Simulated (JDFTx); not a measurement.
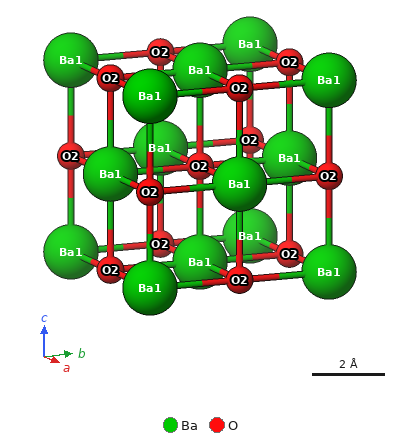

**Figure 1.** The structure as given in the input (ball-and-stick view of the cell 4 times as large as that of the calculation, set on its symmetry axes, seen slightly off an axis; atoms are numbered from 1 in the order of the input). An atom can appear more than once, as a periodic image. Near neighbours in the periodic cell (some may lie outside the picture): Ba has 6 O at 2.75 Å; O has 6 Ba at 2.75 Å.

# Band-structure run, with input and output: BaO

System: BaO (Fm-3m, 2 atoms in the cell).
Method: Kohn-Sham DFT of a periodic cell, LDA, SG15-PBE-1.2, no spin polarisation (JDFTx 1.7.0 (patched build)).

The structure derives from an entry of the Crystallography Open Database. The run did not end well.

Input file
```
lattice \
    0.0000000000     2.7500000000     2.7500000000 \
    2.7500000000     0.0000000000     2.7500000000 \
    2.7500000000     2.7500000000     0.0000000000
latt-scale 1.889726124626 1.889726124626 1.889726124626
coords-type Lattice
ion Ba     0.0000000000     0.0000000000     0.0000000000 1
ion O      0.5000000000     0.5000000000     0.5000000000 1

ion-species pseudo/Ba.upf
ion-species pseudo/O.upf
elec-cutoff 50 400
elec-ex-corr lda-PW
elec-smearing Fermi 0.0018374661
elec-n-bands 14
electronic-minimize nIterations 30 energyDiffThreshold 1e-06
davidson-band-ratio 1.3
forces-output-coords Cartesian
include path.kpoints
symmetries none
fix-electron-density run.$VAR

dump-name bands.$VAR
dump End Ecomponents EigStats BandEigs Kpoints Forces
```

File path.kpoints
```
kpoint +0.0000000000 +0.0000000000 +0.0000000000 0.020000000000
kpoint +0.0714285714 +0.0000000000 +0.0714285714 0.020000000000
kpoint +0.1428571429 +0.0000000000 +0.1428571429 0.020000000000
kpoint +0.2142857143 +0.0000000000 +0.2142857143 0.020000000000
kpoint +0.2857142857 +0.0000000000 +0.2857142857 0.020000000000
kpoint +0.3571428571 +0.0000000000 +0.3571428571 0.020000000000
kpoint +0.4285714286 +0.0000000000 +0.4285714286 0.020000000000
kpoint +0.5000000000 +0.0000000000 +0.5000000000 0.020000000000
kpoint +0.5000000000 +0.0833333333 +0.5833333333 0.020000000000
kpoint +0.5000000000 +0.1666666667 +0.6666666667 0.020000000000
kpoint +0.5000000000 +0.2500000000 +0.7500000000 0.020000000000
kpoint +0.4375000000 +0.3125000000 +0.7500000000 0.020000000000
kpoint +0.3750000000 +0.3750000000 +0.7500000000 0.020000000000
kpoint +0.3281250000 +0.3281250000 +0.6562500000 0.020000000000
kpoint +0.2812500000 +0.2812500000 +0.5625000000 0.020000000000
kpoint +0.2343750000 +0.2343750000 +0.4687500000 0.020000000000
kpoint +0.1875000000 +0.1875000000 +0.3750000000 0.020000000000
kpoint +0.1406250000 +0.1406250000 +0.2812500000 0.020000000000
kpoint +0.0937500000 +0.0937500000 +0.1875000000 0.020000000000
kpoint +0.0468750000 +0.0468750000 +0.0937500000 0.020000000000
kpoint +0.0000000000 +0.0000000000 +0.0000000000 0.020000000000
kpoint +0.0833333333 +0.0833333333 +0.0833333333 0.020000000000
kpoint +0.1666666667 +0.1666666667 +0.1666666667 0.020000000000
kpoint +0.2500000000 +0.2500000000 +0.2500000000 0.020000000000
kpoint +0.3333333333 +0.3333333333 +0.3333333333 0.020000000000
kpoint +0.4166666667 +0.4166666667 +0.4166666667 0.020000000000
kpoint +0.5000000000 +0.5000000000 +0.5000000000 0.020000000000
kpoint +0.5250000000 +0.4500000000 +0.5250000000 0.020000000000
kpoint +0.5500000000 +0.4000000000 +0.5500000000 0.020000000000
kpoint +0.5750000000 +0.3500000000 +0.5750000000 0.020000000000
kpoint +0.6000000000 +0.3000000000 +0.6000000000 0.020000000000
kpoint +0.6250000000 +0.2500000000 +0.6250000000 0.020000000000
kpoint +0.5625000000 +0.2500000000 +0.6875000000 0.020000000000
kpoint +0.5000000000 +0.2500000000 +0.7500000000 0.020000000000
kpoint +0.5000000000 +0.2916666667 +0.7083333333 0.020000000000
kpoint +0.5000000000 +0.3333333333 +0.6666666667 0.020000000000
kpoint +0.5000000000 +0.3750000000 +0.6250000000 0.020000000000
kpoint +0.5000000000 +0.4166666667 +0.5833333333 0.020000000000
kpoint +0.5000000000 +0.4583333333 +0.5416666667 0.020000000000
kpoint +0.5000000000 +0.5000000000 +0.5000000000 0.020000000000
kpoint +0.4791666667 +0.4791666667 +0.5416666667 0.020000000000
kpoint +0.4583333333 +0.4583333333 +0.5833333333 0.020000000000
kpoint +0.4375000000 +0.4375000000 +0.6250000000 0.020000000000
kpoint +0.4166666667 +0.4166666667 +0.6666666667 0.020000000000
kpoint +0.3958333333 +0.3958333333 +0.7083333333 0.020000000000
kpoint +0.3750000000 +0.3750000000 +0.7500000000 0.020000000000
kpoint +0.6250000000 +0.2500000000 +0.6250000000 0.020000000000
kpoint +0.5833333333 +0.1666666667 +0.5833333333 0.020000000000
kpoint +0.5416666667 +0.0833333333 +0.5416666667 0.020000000000
kpoint +0.5000000000 +0.0000000000 +0.5000000000 0.020000000000
```

Hardware: 1 thread of AMD EPYC (Zen 5), 32 GiB of memory available, shared host.

Command:
```bash
jdftx -c 1 -i bands.in -o bands.out
```

Output
```
*************** JDFTx 1.7.0 (patched build) ***************

Input parsed successfully to the following command list (including defaults):
[... the input with its defaults ...]

---------- Initializing the Grid ----------
R =
[            0      5.19675      5.19675  ]
[      5.19675            0      5.19675  ]
[      5.19675      5.19675            0  ]
unit cell volume = 280.689
G =
[  -0.604531   0.604531   0.604531  ]
[   0.604531  -0.604531   0.604531  ]
[   0.604531   0.604531  -0.604531  ]
Minimum fftbox size, Smin = [  68  68  68  ]
Chosen fftbox size, S = [  70  70  70  ]

---------- Initializing tighter grid for wavefunction operations ----------
R =
[            0      5.19675      5.19675  ]
[      5.19675            0      5.19675  ]
[      5.19675      5.19675            0  ]
unit cell volume = 280.689
G =
[  -0.604531   0.604531   0.604531  ]
[   0.604531  -0.604531   0.604531  ]
[   0.604531   0.604531  -0.604531  ]
Minimum fftbox size, Smin = [  48  48  48  ]
Chosen fftbox size, S = [  48  48  48  ]

---------- Exchange Correlation functional ----------
Initalized Slater LDA exchange.
Initalized Perdew-Wang LDA correlation.

---------- Setting up pseudopotentials ----------
Width of ionic core gaussian charges (only for fluid interactions / plotting) set to 0

Reading pseudopotential file 'pseudo/Ba.upf':
  'Ba' pseudopotential, 'PBE' functional
  WARNING: this pseudopotential is for another kind of functional than that of the calculation, 'lda-PW'.
  Generated using ONCVPSP code by D. R. Hamann
  10 valence electrons, 0 orbitals, 8 projectors, 602 radial grid points, with lMax = 3
  Core radius for overlap checks: 2.54 bohrs.

Reading pseudopotential file 'pseudo/O.upf':
  'O' pseudopotential, 'PBE' functional
  WARNING: this pseudopotential is for another kind of functional than that of the calculation, 'lda-PW'.
  Generated using ONCVPSP code by D. R. Hamann
  6 valence electrons, 0 orbitals, 4 projectors, 602 radial grid points, with lMax = 1
  Core radius for overlap checks: 1.29 bohrs.

Initialized 2 species with 2 total atoms.

Folded 50 k-points by 1x1x1 to 50 k-points.

---------- Setting up k-points, bands, fillings ----------
No reducable k-points.
Computing the number of bands and number of electrons
Calculating initial fillings.
nElectrons:  16.000000   nBands: 14   nStates: 50

----- Setting up reduced wavefunction bases (one per k-point) -----
average nbasis = 4740.840 , ideal nbasis = 4739.949

---------- Setting up ewald sum ----------
Optimum gaussian width for ewald sums = 2.360272 bohr.
Real space sum over 1331 unit cells with max indices [  5  5  5  ]
Reciprocal space sum over 2197 terms with max indices [  6  6  6  ]

---------- Allocating electronic variables ----------
Reading n from file 'run.n' ... done
Initializing wave functions:  (No orbitals for LCAO)  bandwidth-limited random numbers

----------- Band structure minimization -------------
Minimization will be done independently for each quantum number.

---- Minimization of quantum number:     0  [ +0.0000000 +0.0000000 +0.0000000 ]  0.040000000 ----
BandDavidson: Iter:   0  Eband: +0.236369465165871
BandDavidson: Iter:   1  Eband: +0.141753898937978  dEband: -9.461557e-02
BandDavidson: Iter:   2  Eband: +0.123664761932218  dEband: -1.808914e-02
BandDavidson: Iter:   3  Eband: +0.117929962575063  dEband: -5.734799e-03
[... 1506 lines of inner loops ...]
BandDavidson: Iter:  30  Eband: +0.133277060464961  dEband: -2.334315e-06
BandDavidson: None of the convergence criteria satisfied after 30 iterations.
BandMinimize: None of the convergence criteria satisfied for 28 of 50 quantum numbers.
	FillingsUpdate:  mu: +0.347630073  nElectrons: 16.000000

Dumping 'bands.eigStats' ...
	eMin: -0.624763 at state 0 ( [ +0.000000 +0.000000 +0.000000 ] spin 0 )
	HOMO: +0.315000 at state 7 ( [ +0.500000 +0.000000 +0.500000 ] spin 0 )
	mu  : +0.347630
	LUMO: +0.379346 at state 49 ( [ +0.500000 +0.000000 +0.500000 ] spin 0 )
	eMax: +0.680638 at state 7 ( [ +0.500000 +0.000000 +0.500000 ] spin 0 )
	HOMO-LUMO gap: +0.064345
	Optical gap  : +0.064345 at state 7 ( [ +0.500000 +0.000000 +0.500000 ] spin 0 )
WARNING: the last solve of the electrons (or of bands or displaced states from it) ended unconverged.
Done!
```

What the run reported

| quantity | value |
| --- | --- |
| outcome | not converged |
| space group (tolerance 0.01 Å) | Fm-3m (225) |
| electrons treated | 16 |
| gap on the band path | 1.75 eV |
| wall time | 40 s |
| peak memory | 0.11 GiB |

Diagnosis

The run did not converge. Its last values are not results. Notes on the run: WARNING: this pseudopotential is for another kind of functional than that of the calculation, 'lda-PW'; WARNING: the last solve of the electrons (or of bands or displaced states from it) ended unconverged. Points of doubt noted for this run: coarse mesh; top bands loose at some k.
